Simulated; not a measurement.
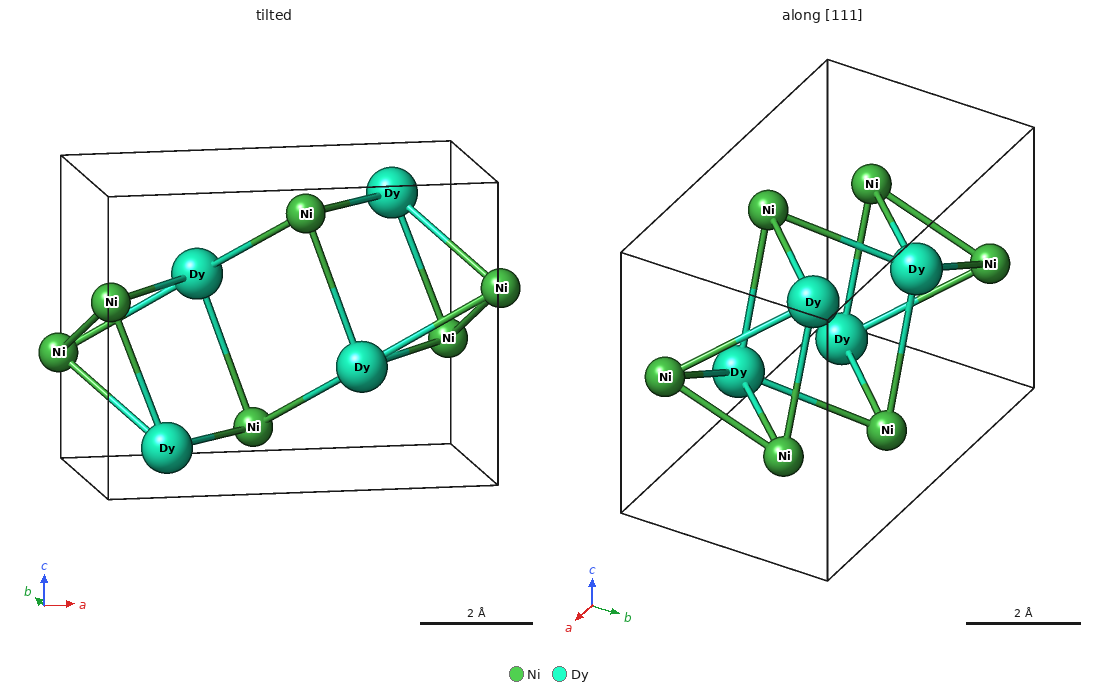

This ball-and-stick model is shown slightly off an axis and along [111]. The frame is the conventional unit cell; atoms at its boundary are shown with their periodic copies. Cell: a = 7.132 Å, b = 4.231 Å, c = 5.519 Å, α = 90.00°, β = 90.00°, γ = 90.00°.

The formula is DyNi. The atoms follow space group Pnma (No. 62); the Bravais lattice is primitive orthorhombic. The cell has 8 atoms, namely 4 Dy, 4 Ni. The neighbours of Ni are seven Dy and two Ni (about 2.9 to 3.0 Å to Dy, 2.5 Å to Ni). Dy is linked to seven Ni at about 2.9 to 3.0 Å. The bonds build a three-dimensional framework.

The model is a structure as deposited in the Crystallography Open Database, scaled to 104.4 % of the listed volume; its atoms and cell weren't optimised. The program was used for an electronic-structure calculation on it.

The run behind this (8 atoms in its input) took 32 min on one thread (processor not recorded). Launch command: `dft run input.yaml --threads 1 --pin off --max-ram 2560MiB --backend cpu --events-out ev --progress --plain --runs-dir out`. The program was a development build.
